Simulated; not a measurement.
Cell and atoms:

```
As Al
1.0
     4.01255    0.00000    0.00000
     0.00000    4.01255    0.00000
     0.00000    0.00000   24.93054
As Al
4 4
Direct
  0.00000 0.50000 0.30084
  0.50000 0.00000 0.41464
  0.00000 0.50000 0.52845
  0.50000 0.00000 0.64226
  0.50000 0.50000 0.35774
  0.00000 0.00000 0.47155
  0.50000 0.50000 0.58536
  0.00000 0.00000 0.69916
```

**Before looking at a picture, describe the arrangement of atoms.**

The stoichiometry is AlAs. Counting shared atoms by their share gives 4 Al, 4 As, or 8 atoms. With all contacts inside bonding distance counted, the coordination numbers are Al 2 to 4 (mean 3.5) and As 2 to 4 (mean 3.5). The contacts within bonding distance build AlAs layers parallel to (001).

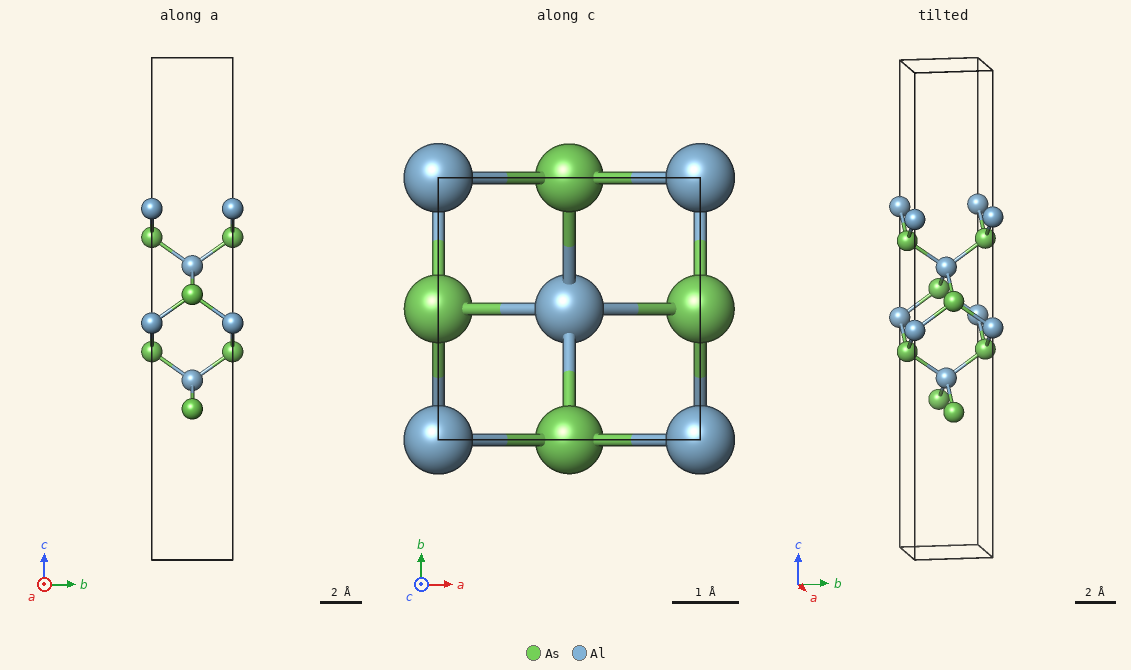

The image is a ball-and-stick drawing of a crystal, viewed along the a axis, along the c axis and slightly off an axis. The edges of the simulation cell are marked.

The cell started as a structure based on an entry of the Crystallography Open Database, from which, or from its relaxed cell, a slab was cut. Earlier steps of the study may have refined or changed the cell and positions. A calculation with the program used it as input.

Time and hardware: the PBEsol single point behind this (8 atoms in its input) needed 94 s (wall time) on one thread of Intel Xeon at 2.5 GHz (Skylake/Cascade Lake), with a peak memory of 0.6 GiB. Command: `dft run input.yaml --threads 1 --pin off --max-ram 2560MiB --backend cpu --events-out ev --progress --plain --runs-dir out`. The host was shared, so the time is rough. The program was a development build.
